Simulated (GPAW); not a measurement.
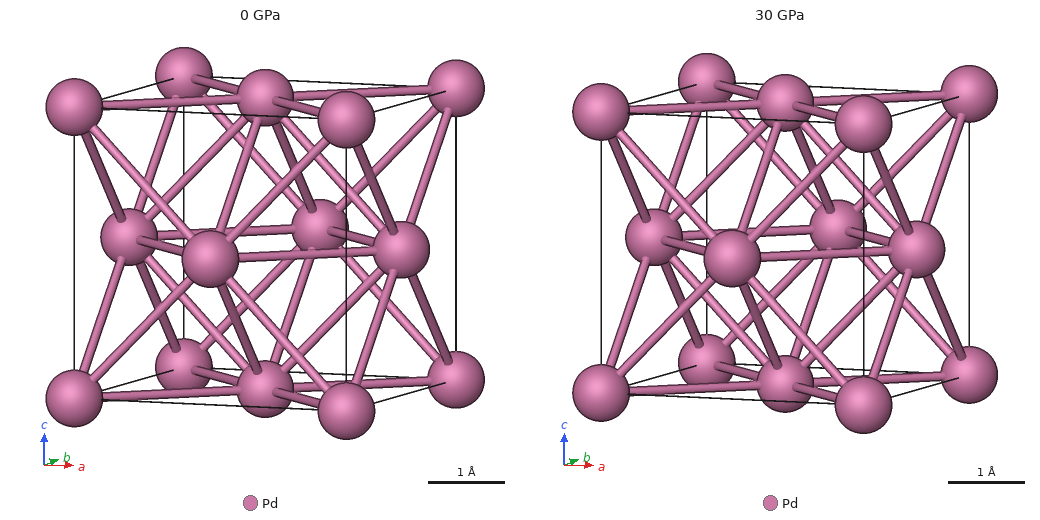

Pd, face-centred cubic (Cu type), space group Fm-3m (No. 225), relaxed (cell and atoms) under a series of hydrostatic pressures; the conventional cell is drawn at the lowest and the highest, to one scale (sticks follow a distance rule). The start was a structure as deposited in the Crystallography Open Database.

Alike in all runs: GPAW 26.7.0; functional PBEsol; potentials PAW data sets generated in the run's folder for this functional; cutoff 600 eV; k mesh 12 × 12 × 12 on the run's cell of 1 atom; occupations fermi-dirac, width 0.05 eV; no spin polarisation; no spin-orbit coupling.

```tsv
pressure (GPa)	volume (Å³/atom)	a (Å)
0.0	14.563	3.876
2.0	14.424	3.864
5.1	14.229	3.847
10.2	?	?
20.1	13.459	3.776
30.0	13.066	3.739
```

Question: Fit a third-order Birch-Murnaghan equation to the rows given and use it to fill in the volume that is left out.

Answer: The fit gives V0 = 14.56 Å³/atom, B0 = 205 GPa and B0′ = 5.5, which puts the volume at 10.2 GPa at 13.94 Å³/atom. The run gave volume 13.938 Å³/atom; a 3.820 Å.

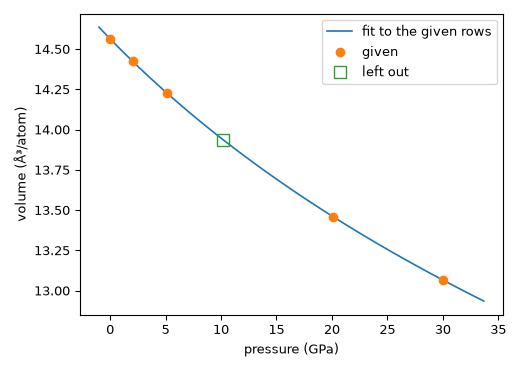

Volume against pressure, with the fit. The structure was kept in its own symmetry, so a change to another phase within this range wouldn't be seen.

Caveat: later steps reuse the first step's grids.

Run times: 6 timed runs behind this (PBEsol cell relaxation) took 31 to 39 s of wall time each (median 32 s), on one thread of Arm Neoverse V1. The hosts were shared with other jobs, which can slow a run.
